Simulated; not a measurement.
# GeP3: a relaxation, part 2 of 3

Aim: relax the cell and atoms of GeP3.

DFT PBEsol, scalar-relativistic, plane waves, PAW. The steps go on from the part before.

## 3. Coarse relaxation

Input file input.yaml:

```yaml
crystal:
  lattice:
    - [3.5250001956, 2.0351598118, 3.31067]
    - [-3.5250001956, 2.0351598118, 3.31067]
    - [0.0, -4.0703196236, 3.31067]
  atoms:
    - { symbol: Ge, position: [0.269, 0.269, 0.269] }
    - { symbol: Ge, position: [0.731, 0.731, 0.731] }
    - { symbol: P, position: [0.797, 0.252, 0.797] }
    - { symbol: P, position: [0.797, 0.797, 0.252] }
    - { symbol: P, position: [0.252, 0.797, 0.797] }
    - { symbol: P, position: [0.203, 0.748, 0.203] }
    - { symbol: P, position: [0.748, 0.203, 0.203] }
    - { symbol: P, position: [0.203, 0.203, 0.748] }
basis:
  ecutwfc: 420
kpoints:
  mp_grid: { grid: [6, 6, 6] }
hamiltonian:
  xc: pbesol
scf:
  occupations: { method: gaussian, width: 0.1 }
output:
  forces: true
  stress: true
  eigenvalues: true
relax:
  adjacent_minimum: "off"
  f_tol: 0.05
  max_steps: 80
  cell: { stress_tol: 0.5 }
```

The run is started by

```bash
$ dft run input.yaml --threads 2 --pin off --max-ram 5120MiB --backend cpu --events-out ev --progress --plain --runs-dir out
```

The program printed:

```text
Warning: RAYON_NUM_THREADS=2 ignored (pool sized by the plan → 2); use --threads N
Engine: dft, x86_64-unknown-linux-gnu
Pseudopotentials: kind: paw
Pseudopotential: Ge, paw, valence charge 14, recommended cutoff 420 eV (normal), Ge.paw
Pseudopotential: P, paw, valence charge 5, recommended cutoff 420 eV (normal), P.paw
Functional definition: PBEsol
  exchange = pbesol_x
  correlation = pbesol_c
Crystal: 8 atoms, lattice volume = 142.503 Å³
Basis set: ecut = 420 eV, 2777 PW (Γ), exchange–correlation on 72×72×72 points (8 copies of the dense FFT grid, shifted against one another)
Bands: 37, of which v1, the nominal top of the filled ones, is band 29 counted from 1 (28 counted from 0)
Symmetry: 12 space group operations
Space group: R-3m (ITA 166), of the structure as read, at distance tolerance 5.2e-5 Å
k-points: 32 of 216
Non-local potential: Ge, projectors of the file, l = 0: 2, l = 1: 2, l = 2: 3, l = 3: 1
Non-local potential: P, projectors of the file, l = 0: 2, l = 1: 2, l = 2: 2
PAW form: soft (Blöchl's): semilocal exchange-correlation on the pseudo side does not see the compensation charge
PAW frozen core: Ge, regenerated for the run's functional, and the local potential with it (the file was generated under x = pbe(κ = 0.804, μ = 0.2195149727645171), c = pbe(β = 0.06672455060314922))
PAW frozen core: P, regenerated for the run's functional, and the local potential with it (the file was generated under x = pbe(κ = 0.804, μ = 0.2195149727645171), c = pbe(β = 0.06672455060314922))
PAW one-centre angular grid: Ge, 590 points (default); XC on 64 Gauss nodes
PAW one-centre angular grid: P, 110 points (default); XC on 64 Gauss nodes
Initial density: superposition of atomic densities (neutral atoms: chi_scale 0, normalization atom), corrected by the library's trained network
Initial wavefunctions: pseudopotential atomic-orbital guess
Functional: x = pbesol(κ = 0.804, μ = 0.12345679012345678), c = pbesol(β = 0.046)
SCF iter   1: F=—  HF=-12947.071857 eV  |F-HF|=—  |Δ(HF+E_count)|=         —  Δρ=4.01e-3  dr2=4.13e-2  ethr=1.77e-3  ⟨swp⟩=9.7  Hψ=6396  notcnv=0  defer=1
preconditioner: auto → Kerker (q_TF=auto, 2.349 Å⁻¹)  [metal: Δε(μ)=0.049 eV  Ē_g=8.985 eV  σ=0.100 eV  W_gap=0.27  n_scr=26 (ndim 8)  ℏωp=19.2 eV  f_vac=0.000  D(μ)=2.30/eV (n_scr^D=12)]
SCF iter   2: F=—  HF=-12947.063872 eV  |F-HF|=—  |Δ(HF+E_count)|=   7.99e-3  Δρ=2.38e-3  dr2=1.32e-2  ethr=7.12e-5  ⟨swp⟩=2.0  Hψ=1725  notcnv=0  defer=4
SCF iter   3: F=—  HF=-12947.061411 eV  |F-HF|=—  |Δ(HF+E_count)|=   2.46e-3  Δρ=4.44e-4  dr2=4.32e-4  ethr=2.28e-5  ⟨swp⟩=2.3  Hψ=1750  notcnv=0  defer=4
SCF iter   4: F=—  HF=-12947.061400 eV  |F-HF|=—  |Δ(HF+E_count)|=   1.09e-5  Δρ=1.87e-4  dr2=9.32e-5  ethr=7.45e-7  ⟨swp⟩=2.0  Hψ=2068  notcnv=0  defer=4
SCF iter   5: F=—  HF=-12947.061378 eV  |F-HF|=—  |Δ(HF+E_count)|=   2.17e-5  Δρ=1.14e-4  dr2=3.11e-5  ethr=1.61e-7  ⟨swp⟩=2.0  Hψ=2112  notcnv=0  defer=4
SCF iter   6: F=—  HF=-12947.061373 eV  |F-HF|=—  |Δ(HF+E_count)|=   5.29e-6  Δρ=3.86e-5  dr2=5.51e-6  ethr=5.37e-8  ⟨swp⟩=2.0  Hψ=2099  notcnv=0  defer=4
SCF iter   7: F=—  HF=-12947.061374 eV  |F-HF|=—  |Δ(HF+E_count)|=   7.02e-7  Δρ=9.71e-6  dr2=3.60e-7  ethr=9.50e-9  ⟨swp⟩=2.2  Hψ=1744  notcnv=0  defer=4
SCF iter   8: F=-12947.061374 eV  HF=-12947.061374 eV  |F-HF|=7.11e-9  |Δ(HF+E_count)|=   2.55e-8  Δρ=2.66e-6  dr2=1.64e-8  ethr=1.72e-10  ⟨swp⟩=11.6  Hψ=5522  notcnv=0
SCF 1 converged in 8 iterations: F = -12947.061374 eV  dr2 = 1.64e-8
relax step   1: F+E_penalty+E_count = -12947.06137379 eV  Δ(F+E_penalty+E_count) = +0.000e0 eV  max|allowed force component| = 1.418e0 eV/Å  Δτ_max = 0.0000 Å  P = +4.304 GPa  Ω = 142.503 Å³  (8 SCF iters, dr2 threshold 1.00e-7 eV, accepted)
Crystal: 8 atoms, lattice volume = 136.922 Å³
Basis set: ecut = 420 eV, 2693 PW (Γ), exchange–correlation on 72×72×72 points (8 copies of the dense FFT grid, shifted against one another)
Initial density: handed on by an earlier stage of this run
Initial wavefunctions: those handed on with the density
iter 1 solved again at ethr=8.55e-5 eV; its pass at ethr=3.10e-3 eV (dr2=4.96e-2 eV) is discarded
SCF iter   1: F=—  HF=-12947.561173 eV  |F-HF|=—  |Δ(HF+E_count)|=         —  Δρ=7.49e-3  dr2=5.19e-2  ethr=8.55e-5  ⟨swp⟩=2.1  Hψ=6929  notcnv=0
preconditioner: auto → Kerker (q_TF=auto, 2.364 Å⁻¹)  [metal: Δε(μ)=0.059 eV  Ē_g=8.993 eV  σ=0.100 eV  W_gap=0.32  n_scr=26 (ndim 8)  ℏωp=19.6 eV  f_vac=0.000  D(μ)=3.56/eV (n_scr^D=20)]
SCF iter   2: F=—  HF=-12947.553906 eV  |F-HF|=—  |Δ(HF+E_count)|=   7.27e-3  Δρ=4.23e-3  dr2=1.77e-2  ethr=8.55e-5  ⟨swp⟩=1.1  Hψ=1187  notcnv=0
SCF iter   3: F=—  HF=-12947.550566 eV  |F-HF|=—  |Δ(HF+E_count)|=   3.34e-3  Δρ=3.66e-4  dr2=1.73e-4  ethr=3.06e-5  ⟨swp⟩=2.0  Hψ=1588  notcnv=0
SCF iter   4: F=—  HF=-12947.550528 eV  |F-HF|=—  |Δ(HF+E_count)|=   3.70e-5  Δρ=1.87e-4  dr2=6.11e-5  ethr=2.99e-7  ⟨swp⟩=2.0  Hψ=2142  notcnv=0
SCF iter   5: F=—  HF=-12947.550515 eV  |F-HF|=—  |Δ(HF+E_count)|=   1.35e-5  Δρ=8.26e-5  dr2=1.77e-5  ethr=1.05e-7  ⟨swp⟩=2.0  Hψ=1725  notcnv=0
SCF iter   6: F=—  HF=-12947.550512 eV  |F-HF|=—  |Δ(HF+E_count)|=   3.13e-6  Δρ=2.48e-5  dr2=2.11e-6  ethr=3.06e-8  ⟨swp⟩=2.6  Hψ=2004  notcnv=0
SCF iter   7: F=-12947.550512 eV  HF=-12947.550512 eV  |F-HF|=1.18e-8  |Δ(HF+E_count)|=   2.55e-7  Δρ=4.68e-6  dr2=6.97e-8  ethr=1.38e-9  ⟨swp⟩=8.0  Hψ=5243  notcnv=0
SCF 2 converged in 7 iterations: F = -12947.550512 eV  dr2 = 6.97e-8
relax step   2: F+E_penalty+E_count = -12947.55051161 eV  Δ(F+E_penalty+E_count) = -4.891e-1 eV  max|allowed force component| = 4.619e-1 eV/Å  Δτ_max = 0.1435 Å  P = +2.572 GPa  Ω = 136.922 Å³  energy of the carried Pulay correction = +1.263e-3 eV  (7 SCF iters, dr2 threshold 8.00e-7 eV, accepted)
Crystal: 8 atoms, lattice volume = 138.140 Å³
Basis set: ecut = 420 eV, 2705 PW (Γ), exchange–correlation on 72×72×72 points (8 copies of the dense FFT grid, shifted against one another)
iter 1 solved again at ethr=2.67e-5 eV; its pass at ethr=3.10e-3 eV (dr2=1.55e-2 eV) is discarded
SCF iter   1: F=—  HF=-12947.637561 eV  |F-HF|=—  |Δ(HF+E_count)|=         —  Δρ=3.01e-3  dr2=1.49e-2  ethr=2.67e-5  ⟨swp⟩=2.1  Hψ=6670  notcnv=0
preconditioner: auto → Kerker (q_TF=auto, 2.361 Å⁻¹)  [metal: Δε(μ)=0.023 eV  Ē_g=8.897 eV  σ=0.100 eV  W_gap=0.13  n_scr=26 (ndim 8)  ℏωp=19.5 eV  f_vac=0.000  D(μ)=3.39/eV (n_scr^D=20)]
SCF iter   2: F=—  HF=-12947.634607 eV  |F-HF|=—  |Δ(HF+E_count)|=   2.95e-3  Δρ=1.69e-3  dr2=4.78e-3  ethr=2.58e-5  ⟨swp⟩=1.4  Hψ=1198  notcnv=0
SCF iter   3: F=—  HF=-12947.633372 eV  |F-HF|=—  |Δ(HF+E_count)|=   1.23e-3  Δρ=2.41e-4  dr2=8.16e-5  ethr=8.24e-6  ⟨swp⟩=2.0  Hψ=1632  notcnv=0
SCF iter   4: F=—  HF=-12947.633323 eV  |F-HF|=—  |Δ(HF+E_count)|=   4.87e-5  Δρ=1.22e-4  dr2=2.46e-5  ethr=1.41e-7  ⟨swp⟩=2.0  Hψ=2149  notcnv=0
SCF iter   5: F=—  HF=-12947.633311 eV  |F-HF|=—  |Δ(HF+E_count)|=   1.17e-5  Δρ=3.97e-5  dr2=3.09e-6  ethr=4.25e-8  ⟨swp⟩=2.0  Hψ=2126  notcnv=0
SCF iter   6: F=-12947.633312 eV  HF=-12947.633312 eV  |F-HF|=1.19e-8  |Δ(HF+E_count)|=   2.73e-7  Δρ=8.91e-6  dr2=1.47e-7  ethr=1.38e-9  ⟨swp⟩=8.2  Hψ=5395  notcnv=0
SCF 3 converged in 6 iterations: F = -12947.633312 eV  dr2 = 1.47e-7
relax step   3: F+E_penalty+E_count = -12947.63331155 eV  Δ(F+E_penalty+E_count) = -8.280e-2 eV  max|allowed force component| = 1.593e-1 eV/Å  Δτ_max = 0.0483 Å  P = -0.087 GPa  Ω = 138.140 Å³  energy of the carried Pulay correction = +9.833e-4 eV  (6 SCF iters, dr2 threshold 8.00e-7 eV, accepted)
Crystal: 8 atoms, lattice volume = 136.341 Å³
Basis set: ecut = 420 eV, 2669 PW (Γ), exchange–correlation on 72×72×72 points (8 copies of the dense FFT grid, shifted against one another)
iter 1 solved again at ethr=8.94e-6 eV; its pass at ethr=3.10e-3 eV (dr2=5.18e-3 eV) is discarded
SCF iter   1: F=—  HF=-12947.642529 eV  |F-HF|=—  |Δ(HF+E_count)|=         —  Δρ=2.03e-3  dr2=5.20e-3  ethr=8.94e-6  ⟨swp⟩=2.1  Hψ=6519  notcnv=0
preconditioner: auto → Kerker (q_TF=auto, 2.366 Å⁻¹)  [metal: Δε(μ)=0.032 eV  Ē_g=8.917 eV  σ=0.100 eV  W_gap=0.18  n_scr=26 (ndim 8)  ℏωp=19.6 eV  f_vac=0.000  D(μ)=3.31/eV (n_scr^D=20)]
SCF iter   2: F=—  HF=-12947.641608 eV  |F-HF|=—  |Δ(HF+E_count)|=   9.21e-4  Δρ=1.14e-3  dr2=1.72e-3  ethr=8.94e-6  ⟨swp⟩=1.2  Hψ=1198  notcnv=0
SCF iter   3: F=—  HF=-12947.641191 eV  |F-HF|=—  |Δ(HF+E_count)|=   4.16e-4  Δρ=1.49e-4  dr2=2.82e-5  ethr=2.97e-6  ⟨swp⟩=2.5  Hψ=1923  notcnv=0
SCF iter   4: F=—  HF=-12947.641119 eV  |F-HF|=—  |Δ(HF+E_count)|=   7.26e-5  Δρ=7.10e-5  dr2=8.05e-6  ethr=4.87e-8  ⟨swp⟩=2.0  Hψ=2145  notcnv=0
SCF iter   5: F=—  HF=-12947.641117 eV  |F-HF|=—  |Δ(HF+E_count)|=   1.99e-6  Δρ=3.00e-5  dr2=1.96e-6  ethr=1.39e-8  ⟨swp⟩=2.0  Hψ=1603  notcnv=0
SCF iter   6: F=-12947.641116 eV  HF=-12947.641116 eV  |F-HF|=2.82e-8  |Δ(HF+E_count)|=   2.30e-7  Δρ=6.95e-6  dr2=1.12e-7  ethr=1.38e-9  ⟨swp⟩=7.2  Hψ=5002  notcnv=0
SCF 4 converged in 6 iterations: F = -12947.641116 eV  dr2 = 1.12e-7
relax step   4: F+E_penalty+E_count = -12947.64111645 eV  Δ(F+E_penalty+E_count) = -7.805e-3 eV  max|allowed force component| = 8.679e-2 eV/Å  Δτ_max = 0.0298 Å  P = -0.034 GPa  Ω = 136.341 Å³  energy of the carried Pulay correction = +1.398e-3 eV  (6 SCF iters, dr2 threshold 8.00e-7 eV, accepted)
Crystal: 8 atoms, lattice volume = 136.334 Å³
Basis set: ecut = 420 eV, 2681 PW (Γ), exchange–correlation on 72×72×72 points (8 copies of the dense FFT grid, shifted against one another)
iter 1 solved again at ethr=8.36e-7 eV; its pass at ethr=3.10e-3 eV (dr2=4.85e-4 eV) is discarded
SCF iter   1: F=—  HF=-12947.644606 eV  |F-HF|=—  |Δ(HF+E_count)|=         —  Δρ=6.44e-4  dr2=5.01e-4  ethr=8.36e-7  ⟨swp⟩=3.2  Hψ=6369  notcnv=0
preconditioner: auto → Kerker (q_TF=auto, 2.366 Å⁻¹)  [metal: Δε(μ)=0.011 eV  Ē_g=8.924 eV  σ=0.100 eV  W_gap=0.06  n_scr=26 (ndim 8)  ℏωp=19.6 eV  f_vac=0.000  D(μ)=3.29/eV (n_scr^D=20)]
SCF iter   2: F=—  HF=-12947.644459 eV  |F-HF|=—  |Δ(HF+E_count)|=   1.47e-4  Δρ=3.72e-4  dr2=1.78e-4  ethr=8.36e-7  ⟨swp⟩=1.4  Hψ=1208  notcnv=0
SCF iter   3: F=—  HF=-12947.644410 eV  |F-HF|=—  |Δ(HF+E_count)|=   4.92e-5  Δρ=4.63e-5  dr2=3.84e-6  ethr=3.06e-7  ⟨swp⟩=2.0  Hψ=1738  notcnv=0
SCF iter   4: F=—  HF=-12947.644409 eV  |F-HF|=—  |Δ(HF+E_count)|=   5.64e-7  Δρ=2.15e-5  dr2=6.52e-7  ethr=1.38e-9  ⟨swp⟩=8.4  Hψ=5924  notcnv=0
SCF iter   5: F=-12947.644409 eV  HF=-12947.644409 eV  |F-HF|=2.43e-8  |Δ(HF+E_count)|=   4.70e-7  Δρ=8.38e-6  dr2=1.17e-7  ethr=1.12e-9  ⟨swp⟩=4.4  Hψ=4320  notcnv=0
SCF 5 converged in 5 iterations: F = -12947.644409 eV  dr2 = 1.17e-7
relax step   5: F+E_penalty+E_count = -12947.64440868 eV  Δ(F+E_penalty+E_count) = -3.292e-3 eV  max|allowed force component| = 6.161e-3 eV/Å  Δτ_max = 0.0083 Å  P = +0.014 GPa  Ω = 136.334 Å³  energy of the carried Pulay correction = +1.399e-3 eV  (5 SCF iters, dr2 threshold 8.00e-7 eV, accepted)
Initial wavefunctions: pseudopotential atomic-orbital guess (no wavefunctions were taken with the density)
iter 1 solved again at ethr=2.53e-7 eV; its pass at ethr=3.10e-3 eV (dr2=1.47e-4 eV) is discarded
SCF iter   1: F=—  HF=-12947.643499 eV  |F-HF|=—  |Δ(HF+E_count)|=         —  Δρ=3.75e-5  dr2=3.45e-7  ethr=2.53e-7  ⟨swp⟩=3.9  Hψ=9392  notcnv=0
preconditioner: auto → Kerker (q_TF=auto, 2.366 Å⁻¹)  [metal: Δε(μ)=0.009 eV  Ē_g=8.924 eV  σ=0.100 eV  W_gap=0.05  n_scr=26 (ndim 8)  ℏωp=19.6 eV  f_vac=0.000  D(μ)=3.29/eV (n_scr^D=20)]
SCF iter   2: F=—  HF=-12947.643441 eV  |F-HF|=—  |Δ(HF+E_count)|=   5.76e-5  Δρ=2.32e-5  dr2=2.29e-7  ethr=5.94e-10  ⟨swp⟩=2.8  Hψ=2222  notcnv=0
SCF iter   3: F=—  HF=-12947.643441 eV  |F-HF|=—  |Δ(HF+E_count)|=   2.32e-7  Δρ=6.95e-6  dr2=3.31e-8  ethr=3.95e-10  ⟨swp⟩=2.1  Hψ=2118  notcnv=0
SCF iter   4: F=-12947.643441 eV  HF=-12947.643441 eV  |F-HF|=4.17e-10  |Δ(HF+E_count)|=   5.41e-9  Δρ=1.43e-6  dr2=4.09e-9  ethr=1.38e-11  ⟨swp⟩=6.1  Hψ=5617  notcnv=0
SCF 6 converged in 4 iterations: F = -12947.643441 eV  dr2 = 4.09e-9
relax step   6: F+E_penalty+E_count = -12947.64344115 eV  Δ(F+E_penalty+E_count) = +9.675e-4 eV  max|allowed force component| = 6.187e-3 eV/Å  Δτ_max = 0.0000 Å  P = +0.004 GPa  Ω = 136.334 Å³  stress off target by 8.41e-2 GPa  SCF on the basis re-selected at this cell (its energy is not comparable with the rows above)  (4 SCF iters)
basis re-selected at this cell: Δ(F+E_penalty+E_count) = +9.675e-4 eV, ΔP = -0.010 GPa vs the last step (what re-selecting the basis moved, of the pressure what is left beyond the Pulay correction that the steps carried, after the strain that the cell walked since its last selection, with what the two solves' SCF thresholds leave and, on support functions, any second-order correction that the steps lacked; it is no measure of the basis error at this ecutwfc). This SCF's stress stands 8.41e-2 GPa from its target on what of the cell is left free (relax.cell.stress_tol is 5.00e-1 GPa) and its largest allowed force component is 6.19e-3 eV/Å (relax.f_tol is 5.00e-2 eV/Å): within both
SCF converged after 4 iterations
Free energy (F): -12947.643441 eV
Harris-Foulkes:  -12947.643441 eV  (|F-HF|=4.17e-10)
Internal energy: -12947.626986 eV  (E = F + TS)
E sigma→0 (E₀):  -12947.635214 eV
Entropy (-TS):   -0.016455 eV (-2.057 meV/atom)
Fermi energy:    9.729781 eV
--- Per-component energies (eV) ---
  E_band       = -175.635828
  E_kinetic    = 645.911859
  E_local      = -5345.176111  (includes V_loc(G=0)·N_el)
  E_nonlocal   = 1040.973146
  E_hartree    = 2322.464888
  E_xc         = -518.214856
  E_vxc        = -496.642189  (∫ρ·V_xc dr)
  E_paw        = -7279.286254  (= ΣΔE_a)
  E_vpaw       = -665.634571  (= ΣTr[D̂ρ^β])
  E_aug_tail   = 0.000635  (compensation charges beyond the density's cutoff)
  E_ewald      = -3816.412741
  E_core_change = 2.112449  (= ΣΔE_core)
  E_smearing   = -0.016455  (= −TS)
  E_closure    = -0.000000  (closes the sum)
  Σ components = -12947.643441   (vs F -12947.643441, Δ=0.00e0)
--- Forces (eV/Å), atoms counted from 1 ---
  atom   1  Ge     0.00000000     0.00000000    -0.00618691
  atom   2  Ge    -0.00000000    -0.00000000     0.00618691
  atom   3  P      0.00398987    -0.00230355    -0.00186631
  atom   4  P     -0.00000000     0.00460710    -0.00186631
  atom   5  P     -0.00398987    -0.00230355    -0.00186631
  atom   6  P     -0.00398987     0.00230355     0.00186631
  atom   7  P      0.00398987     0.00230355     0.00186631
  atom   8  P     -0.00000000    -0.00460710     0.00186631
  max |Σ_I F_I| component: 1.20e-16 eV/Å
--- Stress (GPa, compression-positive) ---
       -0.035792       0.000000       0.000000
        0.000000      -0.035792       0.000000
        0.000000       0.000000       0.084084
  P = ⅓ Tr σ = 0.0042 GPa (0.042 kbar)
--- Band table (eV; the first three rows and the last of 32) ---
  k-point 0: bands = ["-15.0568", "-15.0568", "-15.0535", "-15.0535", "-15.0366", "-15.0356", "-15.0318", "-15.0318", "-15.0291", "-15.0291", "-5.7173", "-2.5107", "-2.5107", "-0.5587", "0.6966", "0.6966", "1.3664", "3.5373", "3.5373", "4.7524", "4.7867", "5.2212", "5.2212", "5.2745", "5.9869", "5.9869", "7.4643", "7.7117", "8.1596", "8.1596", "10.8981", "10.8981", "10.9656", "12.4549", "13.6249", "13.6249", "16.1884"]
  k-point 1: bands = ["-15.0565", "-15.0562", "-15.0537", "-15.0533", "-15.0366", "-15.0357", "-15.0317", "-15.0316", "-15.0293", "-15.0293", "-5.5928", "-2.8324", "-2.4394", "-0.7512", "0.5840", "0.9202", "1.7549", "3.1705", "3.4477", "4.3202", "4.6980", "5.0256", "5.5188", "5.8944", "5.9990", "6.2948", "6.9713", "7.5456", "7.8989", "9.2426", "11.0363", "11.5340", "11.5835", "12.7228", "12.9445", "13.9329", "15.1814"]
  k-point 2: bands = ["-15.0559", "-15.0549", "-15.0543", "-15.0531", "-15.0365", "-15.0359", "-15.0313", "-15.0312", "-15.0299", "-15.0298", "-5.2435", "-3.5672", "-2.2740", "-0.6872", "0.2818", "0.7189", "2.6886", "3.0481", "3.2982", "4.1315", "4.2546", "4.7510", "5.0964", "6.0218", "6.1702", "6.8978", "7.2991", "7.5414", "8.7427", "9.9332", "11.3633", "11.9895", "12.6158", "12.6595", "13.2723", "13.5211", "14.3971"]
  k-point 31: bands = ["-15.0529", "-15.0529", "-15.0526", "-15.0526", "-15.0370", "-15.0362", "-15.0308", "-15.0308", "-15.0308", "-15.0308", "-4.0473", "-2.8549", "-2.8549", "-1.0264", "-1.0264", "-0.4925", "-0.4626", "-0.1960", "6.1272", "6.6640", "6.6640", "7.4698", "7.4698", "7.9683", "8.6530", "8.6530", "9.5930", "9.5930", "10.3794", "10.4569", "10.4740", "10.4740", "10.6775", "10.6775", "10.9575", "11.0600", "11.2258"]
--- Relaxed structure (5 steps of the walk, 5 accepted, 1 SCFs on fresh bases) ---
  F+E_penalty+E_count = -12947.64344115 eV   max|allowed force component| = 6.187e-3 eV/Å   (the final SCF, on the basis selected at the relaxed cell)
  cell:  # Å, volume = 136.3341 Å³
    - [3.518357265078794, 2.031324514098517, 3.179319339406833]
    - [-3.518357265078794, 2.031324514098517, 3.179319339406833]
    - [1.430895068570013e-34, -4.062649028197035, 3.179319339406833]
  atoms:
    - { symbol: Ge, position: [0.2615930585517623, 0.2615930585517623, 0.2615930585517623] }
    - { symbol: Ge, position: [0.7384069414482377, 0.7384069414482377, 0.7384069414482377] }
    - { symbol: P, position: [0.7827131619632489, 0.25975092175267767, 0.7827131619632489] }
    - { symbol: P, position: [0.7827131619632489, 0.7827131619632489, 0.2597509217526777] }
    - { symbol: P, position: [0.25975092175267767, 0.7827131619632489, 0.7827131619632489] }
    - { symbol: P, position: [0.21728683803675108, 0.7402490782473223, 0.21728683803675117] }
    - { symbol: P, position: [0.7402490782473223, 0.21728683803675108, 0.21728683803675117] }
    - { symbol: P, position: [0.2172868380367512, 0.2172868380367512, 0.7402490782473222] }
```

Run time: 18 s. Hardware: 2 threads of INTEL XEON PLATINUM 8581C at 2.10GHz (Emerald Rapids), shared host; peak memory 0.55 GiB.

Step by step:

| step | energy from step 1 (eV/cell) | largest force component (eV/Å) | pressure (GPa) | volume (Å³) |
| --- | --- | --- | --- | --- |
| 1 | 0.0000 | 1.4176 | 4.30 | 142.50 |
| 2 | -0.4891 | 0.4619 | 2.57 | 136.92 |
| 3 | -0.5719 | 0.1593 | -0.09 | 138.14 |
| 4 | -0.5797 | 0.0868 | -0.03 | 136.34 |
| 5 | -0.5830 | 0.0062 | 0.01 | 136.33 |
| 6 | -0.5821 | 0.0062 | 0.00 | 136.33 |

Step 1 is the start. Step 6 repeats the geometry before it on a plane-wave basis chosen anew for that cell, so its energy need not be comparable with the rows above.

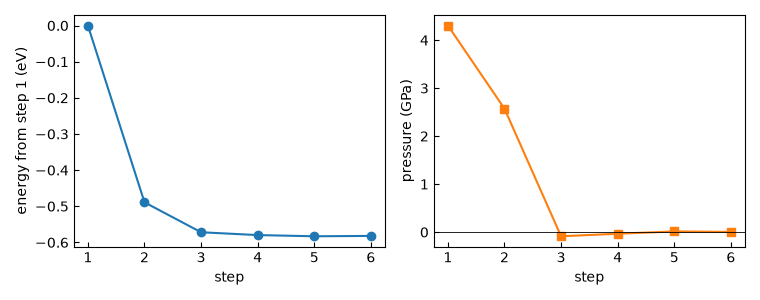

Energy and pressure along the relaxation.

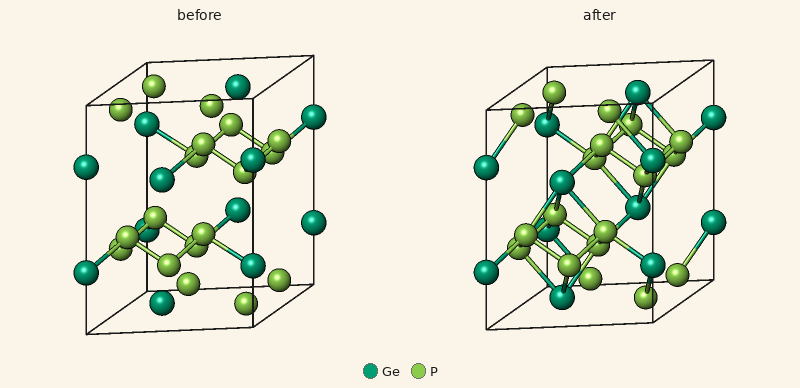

Before and after, at one scale.

Lengths and angles in the start's conventional setting:

|  | before | after | change |
| --- | --- | --- | --- |
| a (Å) | 7.050 | 7.037 | -0.2 % |
| b (Å) | 7.050 | 7.037 | -0.2 % |
| c (Å) | 9.932 | 9.538 | -4.0 % |
| volume (Å³/atom) | 17.81 | 17.04 | -4.3 % |
| shortest distance (Å) | 2.114 | 2.234 | +5.7 % |
| space group (0.01 Å) | R-3m | R-3m | same |

Forces and stress were held to the start's 12 operations: a distortion of lower symmetry was not tested.

[end of part 2 of 3]
